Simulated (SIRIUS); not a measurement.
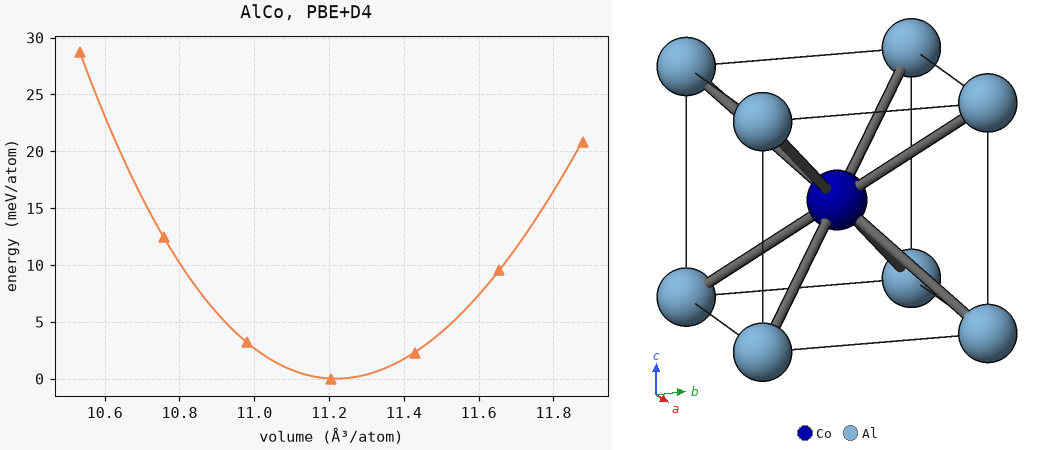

Plotted: energy against volume for AlCo, space group Pm-3m (No. 221). The conventional cell is drawn beside the plot.

Cell as given: a = 2.819 Å, b = 2.819 Å, c = 2.819 Å, α = 90.00°, β = 90.00°, γ = 90.00°; 2 atoms.

Method: all-electron LAPW DFT, collinear spins; energies at scaled volumes of the given cell, shape and fractions fixed, counted from the fit's minimum, third-order Birch-Murnaghan fit (SIRIUS 7.12.0). Level: PBE with D4, collinear spin.

```tsv
setting	value
k mesh	7×7×7
occupations	Fermi–Dirac
smearing width	0.05 eV
potentials	all electron FP LAPW
program settings	basis apw+lo standard, gk cutoff 3.88 1/bohr, pw cutoff 20 1/bohr
```

Give the values behind the plot as a table.

```csv
volume (Å³/atom),energy (meV/atom)
10.53,28.73
10.76,12.47
10.98,3.22
11.21,-0.06
11.43,2.25
11.65,9.59
11.88,20.84
```

Time and hardware: the PBE+D4 equation of state behind this (2 atoms in its input) took 5.3 min (wall time) on one thread of Arm Neoverse V2. The host was shared with other jobs, which can slow a run.
